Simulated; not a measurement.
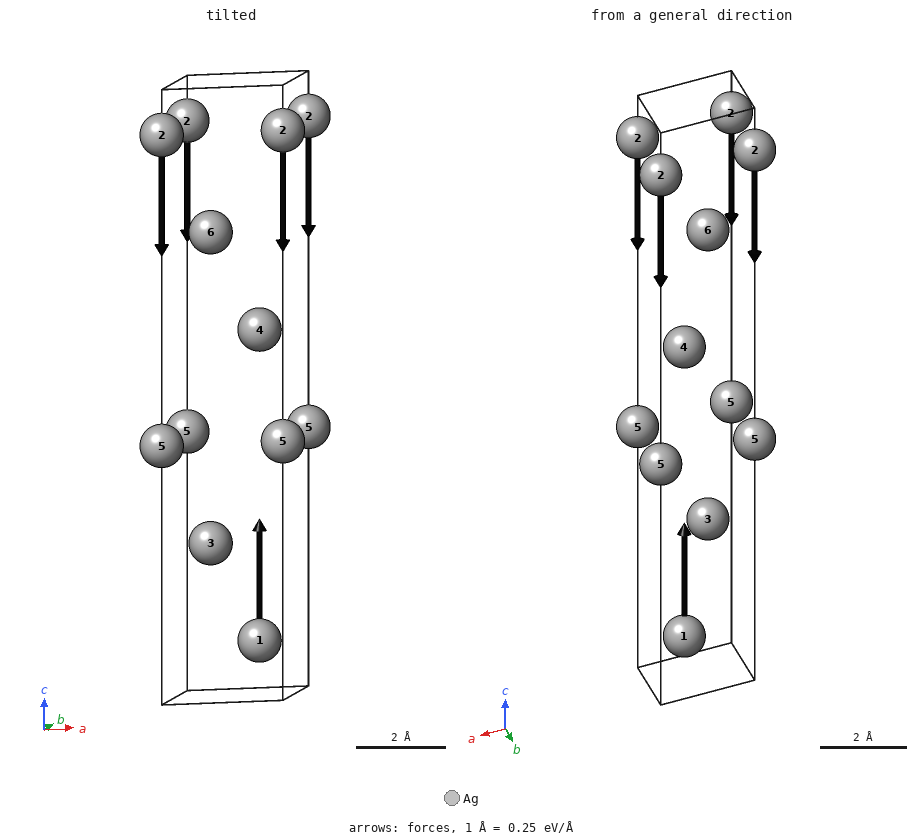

This spheres-only model is shown slightly off an axis and from a general direction. Atoms at the boundary of the simulation cell (the box) are drawn once for each face, edge or corner they touch. The arrows are the computed forces on the atoms.

System: Ag. All computed values are from the program, DFT PBEsol, scalar-relativistic, plane waves, PAW. Settings: plane-wave cutoff 420 eV, k-points on an 18×18×4 grid, Gaussian smearing of 0.15 eV, no spin polarisation.

Question: Judging by the arrows, is the geometry relaxed?

Answer: No. The atoms still feel forces of up to about 0.58 eV/Å, far above a usual threshold of 0.01 to 0.03 eV/Å.

Question: Where does the largest force act?

Answer: Ag1 and Ag2, about 0.58 eV/Å.

Starting structure: a structure as deposited in the Crystallography Open Database. The crystal was then opened or pressed together across a cut. It went into a calculation with the program.

Run time: the PBEsol single point behind this (6 atoms in its input) took 27 s of wall time on 2 threads of Arm Neoverse V2, with a peak memory of 0.81 GiB. The host was shared, and the program was a development build.
